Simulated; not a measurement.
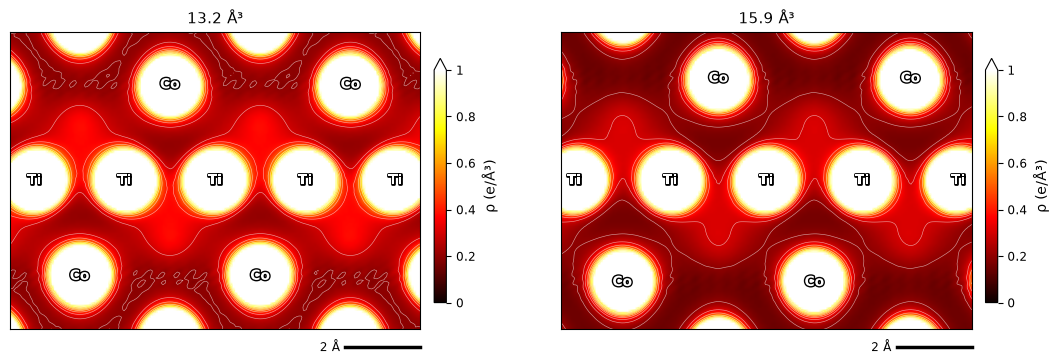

Ti₂Co. The valence pseudo-density of cells scaled evenly to different volumes (given per atom above each panel), on the (011̄) plane of each (indices in the axes of the cell below), at one length scale and on one colour scale.

Spin-polarised.

All numbers below come from an electronic-structure code, DFT PBE, scalar-relativistic, plane waves, PAW.

In a PAW calculation such maps are meaningful between the atoms, not at the nuclei.

The largest cell:

```
CELL_PARAMETERS angstrom
0.00000 3.62598 3.62598
3.62598 0.00000 3.62598
3.62598 3.62598 0.00000
ATOMIC_POSITIONS crystal
Ti 0.12500 0.12500 0.12500
Ti 0.62500 0.12500 0.12500
Ti 0.12500 0.12500 0.62500
Ti 0.12500 0.62500 0.12500
Co 0.50000 0.50000 0.50000
Co 0.75000 0.75000 0.75000
```

| volume (Å³/atom) | Ti–Ti contact in the plane (Å) | ρ at its midpoint (e/Å³) | pressure (GPa) | largest moment (μB) | 
| --- | --- | --- | --- | --- |
| 13.19 | 2.410 | 0.373 | 16.8 | 0.74 | 
| 13.64 | 2.437 | ? | ? | ? | 
| 15.89 | 2.564 | 0.291 | −5.3 | 1.45 | 

Estimate the missing row, and compare with the calculation.

Answer. Over the known rows ln ρ falls by 1.61 per Å of Ti–Ti distance (the line through the two), which gives 0.357 e/Å³ at 2.437 Å; the calculation gives 0.352 e/Å³. For the pressure, a straight line in volume between the neighbouring rows gives 13.1 GPa; the calculation gives 11.6, lower because pressure rises ever faster on compression. For the largest moment, a straight line in volume between the neighbouring rows gives 0.86 μB; the calculation gives 0.89.

Run times: 3 timed runs behind this (PBE single point; inputs of 6 atoms) took 28 to 29 s of wall time each, on one thread of Intel Xeon 6975P-C (Granite Rapids). Launch command: `dft run input.yaml --threads 1 --pin off --max-ram 2560MiB --backend cpu --events-out ev --progress --plain --runs-dir out`. The hosts were shared, so the times are rough. The program was a development build.
